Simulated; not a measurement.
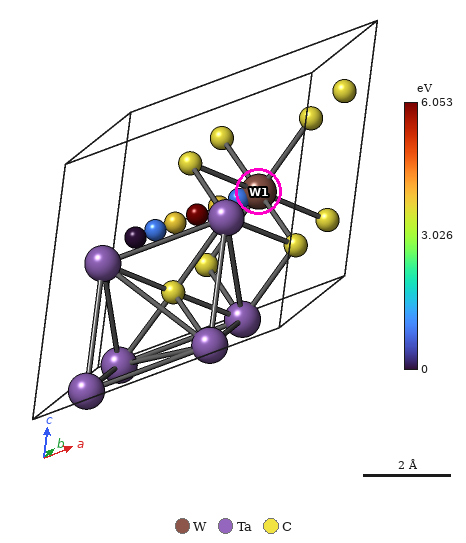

A search for the minimum-energy path of a defect cell of composition Ta$_{6}$WC$_{8}$ (15 atoms in the cell) by the nudged elastic band. Images are numbered from 0 (start) to 6 (end). The start is drawn whole; smaller spheres mark the moving atoms (W) in the later images, joined by lines and coloured by the energy of the image relative to the start. The picture is a ball-and-stick view of the reduced simulation cell (origin moved), seen slightly off an axis. The moving atom is ringed, with any periodic copies. Lengths and directions refer to the drawn axes. Bonds to atoms that aren't drawn are left out.

Theory: DFT PBEsol, scalar-relativistic, plane waves, PAW. Settings: plane-wave cutoff 420 eV; k-point mesh 5 × 5 × 5; Gaussian smearing 0.1 eV; 5 movable images; climbing image.

Describe the path and its energy.

Answer. The W atom travels furthest, 3.14 Å from end to end, along −a, on a straight line. At the highest image its nearest neighbour (C) is 1.90 Å away, against 2.20 Å at the start, and the surrounding atoms stand up to 0.32 Å off the mean of their end positions. The two ends have the same energy, and the highest point, image 3, lies 6.05 eV above the start. The band is converged.

Limits of the set-up: the periodic images lie only 6.3 Å apart, so the values are limited by the cell's size.

Cost: a run of the PBEsol path search behind this (15 atoms in its input) needed 9.9 min on 4 threads of Intel Xeon Platinum 8488C (Sapphire Rapids), with a peak memory of 2.9 GiB. The command was `dft run input.yaml --threads 4 --pin off --max-ram 8192MiB --backend cpu --events-out ev --progress --plain --runs-dir out`. The host was shared, so the time is rough. The program was a development build.
